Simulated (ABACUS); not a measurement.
## Electronic-structure run, with input and output: W (part 2 of 2)

The same run, continued: W (Im-3m, 1 atom in the cell); Kohn-Sham DFT of a periodic cell, rPW86PBE, SG15 ONCV 1.2 PBE, no spin polarisation (ABACUS 3.10.1); cutoff 1006.82 eV, 10×10×10 k-mesh, fermi-dirac of 0.05 eV. The structure derives from an entry of the Crystallography Open Database.

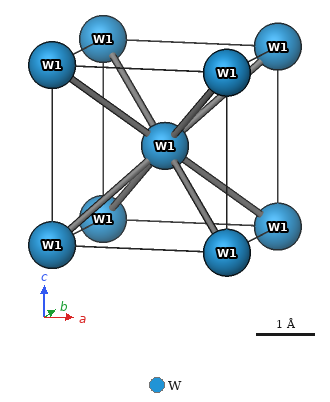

The input geometry (ball-and-stick view of the cell 2 times as large as that of the calculation, set on its symmetry axes, seen slightly off an axis; atoms are numbered from 1 in the order of the input).

The program's output, continued
```
 PW ALGORITHM --------------- ION=   1  ELEC=   3--------------------------------

 Density error is 0.000193806288772
                          Error Threshold = 1.45265284682e-05
----------------------------------------------------------
     Energy           Rydberg                 eV
----------------------------------------------------------
 E_KohnSham     -544.2888892915      -7405.4302524554
 E_Harris       -544.4265589873      -7407.3033447602
 E_Fermi        2.6197175782         35.6430862144
----------------------------------------------------------

 PW ALGORITHM --------------- ION=   1  ELEC=   4--------------------------------

 Density error is 8.77156677636e-07
                          Error Threshold = 6.92165317041e-07
----------------------------------------------------------
     Energy           Rydberg                 eV
----------------------------------------------------------
 E_KohnSham     -544.2889056724      -7405.4304753294
 E_Harris       -544.2904067935      -7405.4508991296
 E_Fermi        2.6175122918         35.6130817540
----------------------------------------------------------

 PW ALGORITHM --------------- ION=   1  ELEC=   5--------------------------------

 Density error is 6.52809852971e-08
                          Error Threshold = 3.13270242013e-09
----------------------------------------------------------
     Energy           Rydberg                 eV
----------------------------------------------------------
 E_KohnSham     -544.2889059306      -7405.4304788427
 E_Harris       -544.2895152052      -7405.4387684481
 E_Fermi        2.6175554211         35.6136685574
----------------------------------------------------------

 PW ALGORITHM --------------- ION=   1  ELEC=   6--------------------------------

 Density error is 1.94206143725e-09
                          Error Threshold = 2.33146376061e-10
----------------------------------------------------------
     Energy           Rydberg                 eV
----------------------------------------------------------
 E_KohnSham     -544.2889059334      -7405.4304788804
 E_KS(sigma->0) -544.2887493203      -7405.4283480492
 E_Harris       -544.2889770601      -7405.4314466089
 E_band         14.5736367057        198.2844997792
 E_one_elec     -118.9659747780      -1618.6151251046
 E_Hartree      94.6962372503        1288.4084057640
 E_xc           -42.9336636363       -584.1424614685
 E_Ewald        -477.0851915432      -6491.0770364088
 E_entropy(-TS) -0.0003132263        -0.0042616625
 E_descf        0.0000000000         0.0000000000
 E_exx          0.0000000000         0.0000000000
 E_Fermi        2.6175311248         35.6133379891
----------------------------------------------------------

 charge density convergence is achieved
 final etot is -7405.4304789 eV
 EFERMI = 35.613337989 eV

 STATE ENERGY(eV) AND OCCUPATIONS    NSPIN == 1
 1/12 kpoint (Cartesian) = 0.0000 0.0000 0.0000 (1157 pws)
       1       -38.6209     0.00200000
       2       -2.33591     0.00200000
       3       -2.33591     0.00200000
       4       -2.33591     0.00200000
       5        7.13117     0.00200000
       6        7.13117     0.00200000
       7        7.13117     0.00200000
       8        7.13511     0.00200000
       9        7.13511     0.00200000
      10        7.13511     0.00200000
      11        7.23294     0.00200000
      12        25.9668     0.00200000
      13        34.2544     0.00200000
      14        34.2544     0.00200000
      15        34.2544     0.00200000
      16        37.6195    7.51852e-21
      17        37.6195    7.51852e-21
      18        50.0621        0.00000
      19        50.0621        0.00000
      20        50.0621        0.00000
      21        62.2565        0.00000
      22        62.2565        0.00000
      23        64.9998        0.00000
      24        64.9998        0.00000

 2/12 kpoint (Cartesian) = 0.031599 -0.031599 0.0000 (1145 pws)
       1       -38.6081      0.0240000
       2       -2.46700      0.0240000
       3       -2.37683      0.0240000
       4       -2.33660      0.0240000
       5        7.12780      0.0240000
       6        7.12996      0.0240000
       7        7.13003      0.0240000
       8        7.13681      0.0240000
       9        7.13807      0.0240000
      10        7.13868      0.0240000
      11        7.22854      0.0240000
      12        26.4418      0.0240000
      13        33.9749      0.0240000
      14        34.1753      0.0240000
      15        34.7186      0.0240000
      16        37.2309    2.13953e-16
      17        37.6303    7.26990e-20
      18        50.4339        0.00000
      19        50.8618        0.00000
      20        51.1393        0.00000
      21        59.2318        0.00000
      22        60.5282        0.00000
      23        64.4952        0.00000
      24        65.1059        0.00000

 3/12 kpoint (Cartesian) = 0.063197 -0.063197 0.0000 (1143 pws)
       1       -38.5745      0.0240000
       2       -2.80033      0.0240000
       3       -2.48285      0.0240000
       4       -2.33846      0.0240000
       5        7.11917      0.0240000
       6        7.12630      0.0240000
       7        7.12637      0.0240000
       8        7.14203      0.0240000
       9        7.14584      0.0240000
      10        7.14833      0.0240000
      11        7.21806      0.0240000
      12        27.6734      0.0240000
      13        33.3186      0.0240000
      14        33.8035      0.0240000
      15        36.0585    3.26407e-06
      16        36.9236    9.98556e-14
      17        37.7193    1.22447e-20
      18        50.7482        0.00000
      19        52.5776        0.00000
      20        53.0613        0.00000
      21        57.0027        0.00000
      22        58.3884        0.00000
      23        62.0468        0.00000
      24        64.9953        0.00000

 4/12 kpoint (Cartesian) = 0.094796 -0.094796 0.0000 (1144 pws)
       1       -38.5328      0.0240000
       2       -3.19445      0.0240000
       3       -2.61177      0.0240000
       4       -2.34089      0.0240000
       5        7.10893      0.0240000
       6        7.12105      0.0240000
       7        7.12152      0.0240000
       8        7.14870      0.0240000
       9        7.15551      0.0240000
      10        7.16071      0.0240000
      11        7.20715      0.0240000
      12        28.9262      0.0240000
      13        32.6184      0.0240000
      14        33.7607      0.0240000
      15        37.2520    1.40315e-16
      16        37.9654    8.92904e-23
      17        38.0926    7.00252e-24
      18        49.4053        0.00000
      19        50.6758        0.00000
      20        56.2531        0.00000
      21        57.9531        0.00000
      22        58.2075        0.00000
      23        59.8601        0.00000
      24        61.8927        0.00000

 5/12 kpoint (Cartesian) = 0.12639 -0.12639 0.0000 (1146 pws)
       1       -38.4989      0.0240000
       2       -3.50041      0.0240000
       3       -2.71439      0.0240000
       4       -2.34295      0.0240000
       5        7.10092      0.0240000
       6        7.11602      0.0240000
       7        7.11763      0.0240000
       8        7.15416      0.0240000
       9        7.16338      0.0240000
      10        7.17107      0.0240000
      11        7.19991      0.0240000
      12        29.2907      0.0240000
      13        32.1172      0.0240000
      14        35.0669      0.0239996
      15        37.6375    6.28652e-20
      16        38.3100    9.06182e-26
      17        40.3569    1.50721e-43
      18        47.7128        0.00000
      19        47.8564        0.00000
      20        54.1307        0.00000
      21        58.7689        0.00000
      22        59.9238        0.00000
      23        61.6621        0.00000
      24        62.1344        0.00000

 6/12 kpoint (Cartesian) = 0.15799 0.15799 0.31599 (1148 pws)
       1       -38.4859      0.0120000
       2       -3.61449      0.0120000
       3       -2.75321      0.0120000
       4       -2.34376      0.0120000
       5        7.09792      0.0120000
       6        7.11394      0.0120000
       7        7.11615      0.0120000
       8        7.15625      0.0120000
       9        7.16640      0.0120000
      10        7.17512      0.0120000
      11        7.19749      0.0120000
      12        29.2587      0.0120000
      13        31.9381      0.0120000
      14        36.2719    2.28392e-08
      15        37.5533    1.69225e-19
      16        38.4908    1.21740e-27
      17        41.5580    2.78161e-54
      18        46.5450        0.00000
      19        47.0158        0.00000
      20        52.3793        0.00000
      21        57.6471        0.00000
      22        62.3171        0.00000
      23        62.9160        0.00000
      24        66.2116        0.00000

[... levels at 6 further k points ...]

------------------------------------------------------------------------------------------
 TOTAL-FORCE (eV/Angstrom)
------------------------------------------------------------------------------------------
                        W1         0.0000000000         0.0000000000         0.0000000000
------------------------------------------------------------------------------------------

----------------------------------------------------------------
 TOTAL-STRESS (KBAR)
----------------------------------------------------------------
        91.2303517864         0.0000000000         0.0000000000
         0.0000000000        91.2303517864        -0.0000000000
        -0.0000000000        -0.0000000000        91.2303517864
----------------------------------------------------------------
 TOTAL-PRESSURE: 91.230352 KBAR

 --------------------------------------------
 !FINAL_ETOT_IS -7405.4304788803901829 eV
 --------------------------------------------
```

This output came from the following input.

The input
```
INPUT_PARAMETERS
suffix              W
calculation         scf
basis_type          pw
pseudo_dir          ./
symmetry            1
dft_functional      GGA_X_RPW86+GGA_C_PBE
ecutwfc             74
pseudo_rcut         7
nspin               1
nbands              24
ks_solver           dav
smearing_method     fd
smearing_sigma      0.00367493
scf_thr             1e-08
scf_nmax            100
mixing_type         broyden
mixing_beta         0.7
cal_force           1
cal_stress          1
out_chg             1
kpar                4
```

File STRU
```
ATOMIC_SPECIES
W 183.8400 W_ONCV_PBE-1.2.upf

LATTICE_CONSTANT
1.8897261246

LATTICE_VECTORS
-1.5823450000 1.5823450000 1.5823450000
1.5823450000 -1.5823450000 1.5823450000
1.5823450000 1.5823450000 -1.5823450000

ATOMIC_POSITIONS
Cartesian

W
0.0
1
0.0000000000 0.0000000000 0.0000000000 1 1 1
```

File KPT
```
K_POINTS
0
Gamma
10 10 10 0 0 0
```

Command:
```bash
OMP_NUM_THREADS=1 mpirun -np 4 abacus > log
```

Key numbers

```json
{"quantity": "outcome", "value": "converged"}
{"quantity": "space group (tolerance 0.01 Å)", "value": "Im-3m (229)"}
{"quantity": "electrons treated", "value": "28"}
{"quantity": "free energy", "value": "−7405.4305 eV"}
{"quantity": "Fermi energy of the self-consistent step", "value": "35.613 eV"}
{"quantity": "gap on the k-point mesh", "value": "none (metallic)"}
{"quantity": "pressure", "value": "9.12 GPa"}
{"quantity": "largest force (length of the vector)", "value": "under 0.001 eV/Å"}
{"quantity": "hardware", "value": "4 threads of Intel Xeon @ 3.00GHz (Skylake/Cascade Lake), 12 GiB of memory available, shared host"}
```

Notes

Spin–orbit coupling is left out, which matters for W. The cell is under a pressure of 9.1 GPa at this level, so it is not at its volume of zero pressure.
